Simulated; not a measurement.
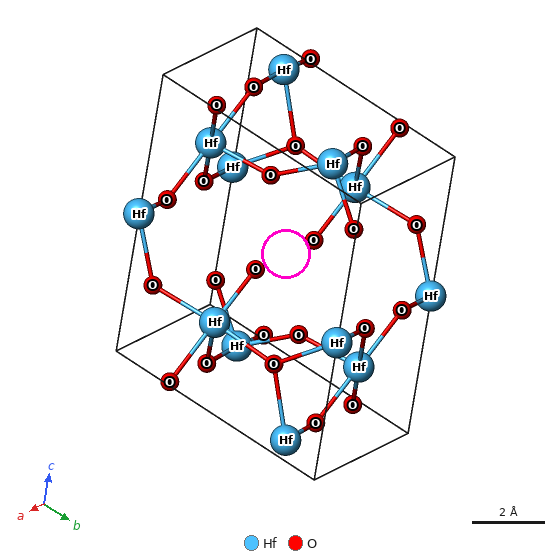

We look at a ball-and-stick model of the crystal slightly off an axis. The frame is the supercell; atoms at its boundary are shown with their periodic copies. The host is HfO2, in a cell of 24 sites, and the cell carries a charge of -3. A ring marks the defect's site.

How does this supercell depart from the perfect host?

Answer. A hafnium vacancy. Around the empty site lie six O at about 2.1 to 2.3 Å.

Results below were computed with an electronic-structure code, DFT PBEsol, scalar-relativistic, plane waves, PAW; the settings were 420 eV cutoff, the zone sampled with 2×2×2 points, Gaussian smearing of 0.01 eV, collinear spins.

Does a spin moment come with the defect?

Answer. No net moment in this solution; with an odd number of electrons that comes from partly filled bands.

The atoms were relaxed in the host's cell with DFT PBEsol, scalar-relativistic, plane waves, PAW.

The PBEsol relaxation behind this (23 atoms in its input) took 99 s of wall time on 4 threads of Arm Neoverse N1, with a peak memory of 1.6 GiB. The machine was shared with other jobs. The program was a development build.
